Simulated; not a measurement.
**Single-point calculation, with input and output: NbO$_{2}$**

NbO$_{2}$ (P4₂/mnm, 6 atoms in the cell), computed with DFT PBE, scalar-relativistic, plane waves, PAW, no spin polarisation.

The structure derives from a Materials Project entry. Figures and captions count atoms from 1; the log counts them from 0 in places.

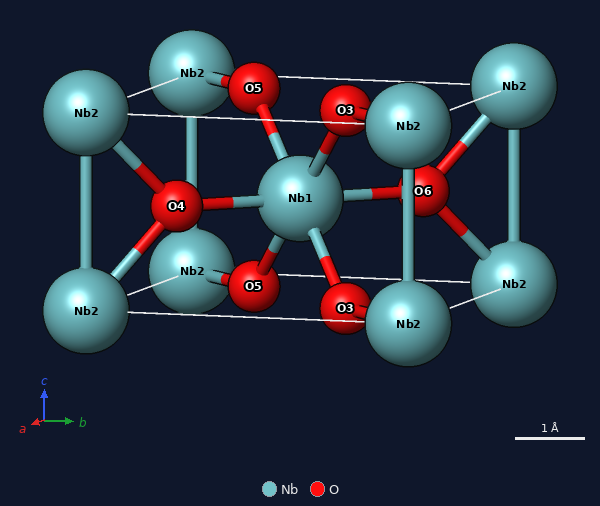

The input geometry (ball-and-stick view of the cell of the calculation, seen slightly off an axis; atoms are numbered from 1 in the order of the input). Near neighbours in the crystal (not all of them lie inside the picture): Nb has 2 Nb at 2.93 Å and 6 O at 2.03 to 2.09 Å; O has 3 Nb at 2.03 to 2.09 Å.

### The input
```yaml
crystal:
  lattice:
    - [4.97733474, 0.0, 0.0]
    - [0.0, 4.97733474, 0.0]
    - [0.0, 0.0, 2.92777337]
  atoms:
    - { symbol: Nb, position: [0.5, 0.5, 0.5] }
    - { symbol: Nb, position: [0.0, 0.0, 0.0] }
    - { symbol: O, position: [0.71183132, 0.71183132, 0.0] }
    - { symbol: O, position: [0.78816868, 0.21183132, 0.5] }
    - { symbol: O, position: [0.28816868, 0.28816868, 0.0] }
    - { symbol: O, position: [0.21183132, 0.78816868, 0.5] }
basis:
  ecutwfc: 420
kpoints:
  mp_grid: { grid: [4, 4, 6] }
hamiltonian:
  xc: pbe
scf:
  occupations: { method: gaussian, width: 0.1 }
output:
  forces: true
  stress: true
  eigenvalues: true
```

Run as:
```bash
dft run input.yaml --threads 1 --pin off --max-ram 2560MiB --backend cpu --events-out ev --progress --plain --runs-dir out
```

### The program's output
```
Engine: dft, x86_64-unknown-linux-gnu
Pseudopotentials: kind: paw
Pseudopotential: Nb, paw, valence charge 13, recommended cutoff 420 eV (normal), Nb.paw
Pseudopotential: O, paw, valence charge 6, recommended cutoff 420 eV (normal), O.paw
Functional definition: PBE
  parameter kappa = 0.804
  parameter beta = 0.06672455060314922
  exchange = pbe_x(kappa = kappa, mu = beta*pi^2/3)
  correlation = pbe_c(beta = beta)
Crystal: 6 atoms, lattice volume = 72.532 Å³
Basis set: ecut = 420 eV, 1413 PW (Γ), exchange–correlation on 72×72×40 points (8 copies of the dense FFT grid, shifted against one another)
Bands: 31, of which v1, the nominal top of the filled ones, is band 25 counted from 1 (24 counted from 0)
Symmetry: 16 space group operations
Space group: P42/mnm (ITA 136), of the structure as read, at distance tolerance 4.2e-5 Å
k-points: 24 of 96
Non-local potential: Nb, projectors of the file, l = 0: 3, l = 1: 2, l = 2: 2, l = 3: 1
Non-local potential: O, projectors of the file, l = 0: 2, l = 1: 2, l = 2: 1
PAW form: soft (Blöchl's): semilocal exchange-correlation on the pseudo side does not see the compensation charge
PAW one-centre angular grid: Nb, 590 points (default); XC on 64 Gauss nodes
PAW one-centre angular grid: O, 110 points (default); XC on 64 Gauss nodes
Initial density: superposition of atomic densities (neutral atoms: chi_scale 0, normalization atom), corrected by the library's trained network
Initial wavefunctions: pseudopotential atomic-orbital guess
Functional: x = pbe(κ = 0.804, μ = 0.2195149727645171), c = pbe(β = 0.06672455060314922)
SCF iter   1: F=—  HF=-11379.427715 eV  |F-HF|=—  |Δ(HF+E_count)|=         —  Δρ=4.83e-3  dr2=8.69e-3  ethr=1.77e-3  ⟨swp⟩=5.5  Hψ=3163  notcnv=0
preconditioner: auto → LDOS  [metal: Δε(μ)=0.040 eV  Ē_g=10.311 eV  σ=0.100 eV  W_gap=0.22  n_scr=22 (ndim 8)  ℏωp=25.4 eV  f_vac=0.044  D(μ)=6.15/eV (n_scr^D=70)  β→1.0]
SCF iter   2: F=—  HF=-11379.427548 eV  |F-HF|=—  |Δ(HF+E_count)|=   1.67e-4  Δρ=1.39e-3  dr2=9.66e-4  ethr=1.74e-5  ⟨swp⟩=2.9  Hψ=1587  notcnv=0  defer=1
SCF iter   3: F=—  HF=-11379.427353 eV  |F-HF|=—  |Δ(HF+E_count)|=   1.96e-4  Δρ=6.53e-4  dr2=2.65e-4  ethr=1.93e-6  ⟨swp⟩=2.0  Hψ=1242  notcnv=0  defer=1
SCF iter   4: F=—  HF=-11379.427343 eV  |F-HF|=—  |Δ(HF+E_count)|=   9.72e-6  Δρ=1.90e-4  dr2=1.45e-5  ethr=5.31e-7  ⟨swp⟩=2.3  Hψ=1186  notcnv=0  defer=1
SCF iter   5: F=—  HF=-11379.427362 eV  |F-HF|=—  |Δ(HF+E_count)|=   1.91e-5  Δρ=4.99e-5  dr2=9.58e-7  ethr=2.91e-8  ⟨swp⟩=2.0  Hψ=1319  notcnv=0  defer=1
SCF iter   6: F=-11379.427363 eV  HF=-11379.427363 eV  |F-HF|=1.33e-7  |Δ(HF+E_count)|=   9.46e-7  Δρ=1.36e-5  dr2=5.65e-8  ethr=2.00e-10  ⟨swp⟩=9.1  Hψ=3461  notcnv=0
SCF 1 converged in 6 iterations: F = -11379.427363 eV  dr2 = 5.65e-8
  greatest PAW one-centre occupation: 0.999 electrons in one spin orbital (limit 2), on the Nb atom at site 1 (counted from 0), in its partial waves of l = 0
SCF converged after 6 iterations
Free energy (F): -11379.427363 eV
Harris-Foulkes:  -11379.427363 eV  (|F-HF|=1.33e-7)
Internal energy: -11379.396309 eV  (E = F + TS)
E sigma→0 (E₀):  -11379.411836 eV
Entropy (-TS):   -0.031054 eV (-5.176 meV/atom)
Fermi energy:    12.295794 eV
--- Per-component energies (eV) ---
  E_band       = -287.363671
  E_kinetic    = 1485.846564
  E_local      = -3162.899322  (includes V_loc(G=0)·N_el)
  E_nonlocal   = 424.850460
  E_hartree    = 1060.073793
  E_xc         = -644.986730
  E_vxc        = -800.776485  (∫ρ·V_xc dr)
  E_paw        = -6776.643347  (= ΣΔE_a)
  E_vpaw       = -354.548744  (= ΣTr[D̂ρ^β])
  E_aug_tail   = 0.009971  (compensation charges beyond the density's cutoff)
  E_ewald      = -3765.647699
  E_smearing   = -0.031054  (= −TS)
  E_closure    = -0.000000  (closes the sum)
  Σ components = -11379.427363   (vs F -11379.427363, Δ=0.00e0)
--- Forces (eV/Å), atoms counted from 1 ---
  atom   1  Nb    -0.00000000     0.00000000     0.00000000
  atom   2  Nb     0.00000000    -0.00000000     0.00000000
  atom   3  O     -0.05130361    -0.05130361     0.00000000
  atom   4  O      0.05130361    -0.05130361     0.00000000
  atom   5  O      0.05130361     0.05130361     0.00000000
  atom   6  O     -0.05130361     0.05130361     0.00000000
  max |Σ_I F_I| component: 1.39e-17 eV/Å
--- Stress (GPa, compression-positive) ---
       -2.041822       0.000000       0.000000
        0.000000      -2.041822       0.000000
        0.000000       0.000000      -1.942607
  P = ⅓ Tr σ = -2.0088 GPa (-20.088 kbar)
--- Band table (eV; the first three rows and the last of 24) ---
  k-point 0: bands = ["-44.3084", "-44.2919", "-20.6582", "-20.6582", "-20.3110", "-20.3110", "-19.9881", "-19.9509", "-7.8799", "-7.2897", "-6.2814", "-6.2814", "4.1429", "4.3437", "4.8997", "6.5968", "6.5968", "7.4255", "7.4255", "8.3770", "8.8605", "8.8605", "9.0391", "9.6492", "10.9761", "11.2632", "12.5634", "13.3983", "13.3983", "15.6360", "15.7882"]
  k-point 1: bands = ["-44.2856", "-44.2713", "-20.6234", "-20.6234", "-20.2713", "-20.2713", "-20.2248", "-20.1953", "-7.6114", "-7.0972", "-6.4408", "-6.4408", "4.5405", "4.8441", "5.2225", "5.9866", "5.9866", "7.4734", "8.0231", "8.0344", "8.0344", "8.4464", "8.4464", "9.5070", "11.6988", "12.1217", "12.5036", "13.2733", "13.2733", "15.4682", "16.1684"]
  k-point 2: bands = ["-44.2389", "-44.2306", "-20.6716", "-20.6569", "-20.5572", "-20.5572", "-20.1857", "-20.1857", "-7.0532", "-6.7661", "-6.7661", "-6.7502", "5.2184", "5.6063", "5.7176", "5.7176", "6.1389", "6.3184", "6.7132", "7.3250", "7.3250", "8.4452", "8.4452", "8.7748", "12.7411", "13.3709", "13.3709", "13.4687", "14.0127", "14.6193", "16.8977"]
  k-point 23: bands = ["-44.2127", "-44.2127", "-20.8790", "-20.8790", "-20.5277", "-20.5277", "-20.1411", "-20.1411", "-6.9772", "-6.9772", "-6.6201", "-6.6201", "5.4146", "5.4146", "5.6321", "5.6321", "6.1326", "6.1326", "6.4620", "6.4620", "8.2325", "8.2325", "9.0145", "9.0145", "13.0365", "13.0365", "13.1494", "13.1494", "15.3712", "15.3712", "17.7121"]
```

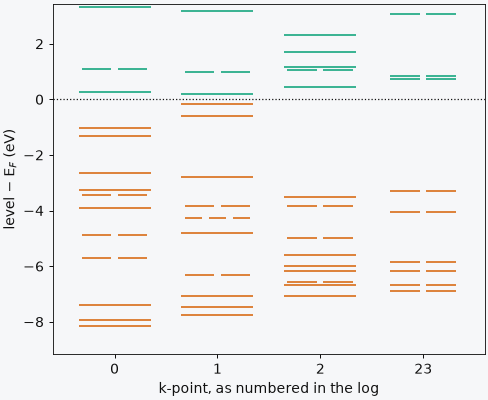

Kohn–Sham levels near the Fermi level (dotted) at the few k-points that the log prints; levels within 0.02 eV of each other stand side by side. The system is metallic on the full mesh.

### Summary

- outcome: converged
- space group (tolerance 0.01 Å): P4₂/mnm (136)
- electrons treated: 50
- free energy: −11379.4274 eV
- Fermi energy: 12.296 eV
- gap on the k-point mesh: none (metallic)
- pressure: −2.01 GPa
- largest force (length of the vector): 0.073 eV/Å
- hardware: 1 thread of Intel Xeon @ 2.50GHz (Skylake/Cascade Lake), 16 GiB of memory available, shared host
- wall time: 2.8 s
- peak memory: 0.39 GiB
